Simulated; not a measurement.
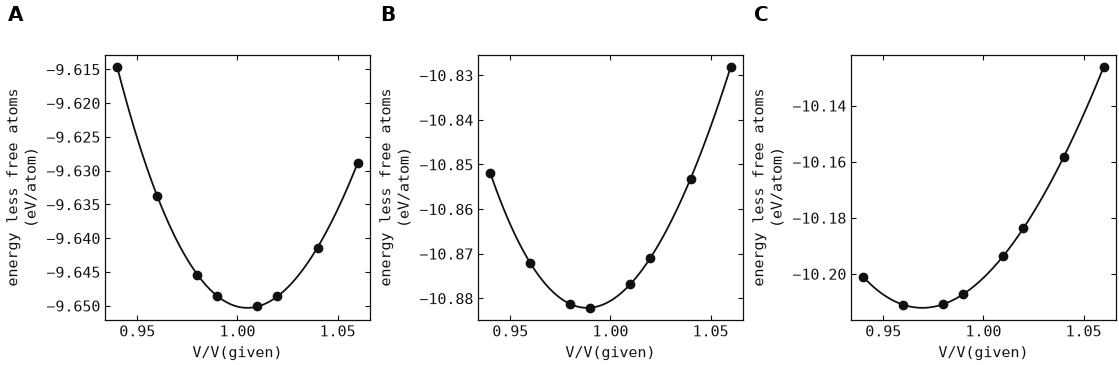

Each panel shows the energy less free atoms against V/V(given) for one of these solids: C, Fmmm (No. 69), 8.7 Å³/atom; Ta, Fm-3m (No. 225), 18.8 Å³/atom; TaN, P-62m (No. 189), 11.3 Å³/atom.

Computed with an electronic-structure code: periodic Kohn-Sham DFT of a crystal at fixed atoms, scaled to the stated factor times the given cell; pressure positive in compression, energy less spherical unpolarised free atoms. Level: PBEsol.

Match the panels to the solids.

Answer. A is C (energy less free atoms from −9.6501 eV/atom to −9.6147 eV/atom, V0 8.788 Å³/atom, B0 282 GPa); B is TaN (energy less free atoms from −10.8821 eV/atom to −10.8282 eV/atom, V0 11.21 Å³/atom, B0 331 GPa); C is Ta (energy less free atoms from −10.2110 eV/atom to −10.1263 eV/atom, V0 18.21 Å³/atom, B0 200 GPa).

For C, limits of the calculation: small gap, it may come from the mesh; shape and atomic fractions are frozen while scaling, which makes layered, chain and framework solids too stiff.

For Ta, limits of the calculation: no spin-orbit coupling on heavy atoms.

For TaN, limits of the calculation: no spin-orbit coupling on heavy atoms; shape and atomic fractions are frozen while scaling, which makes layered, chain and framework solids too stiff.

Time and hardware: 24 timed runs behind this took 15 s to 3.6 min of wall time each (median 1.8 min), on 1 to 2 threads of Arm Neoverse V1 or Arm Neoverse V2. Launch command of the longest: `dft run input.yaml --threads 2 --pin off --max-ram 8192MiB --backend cpu --events-out ev --progress --plain --runs-dir out`. The hosts were shared, so the times are rough. The program was a development build.
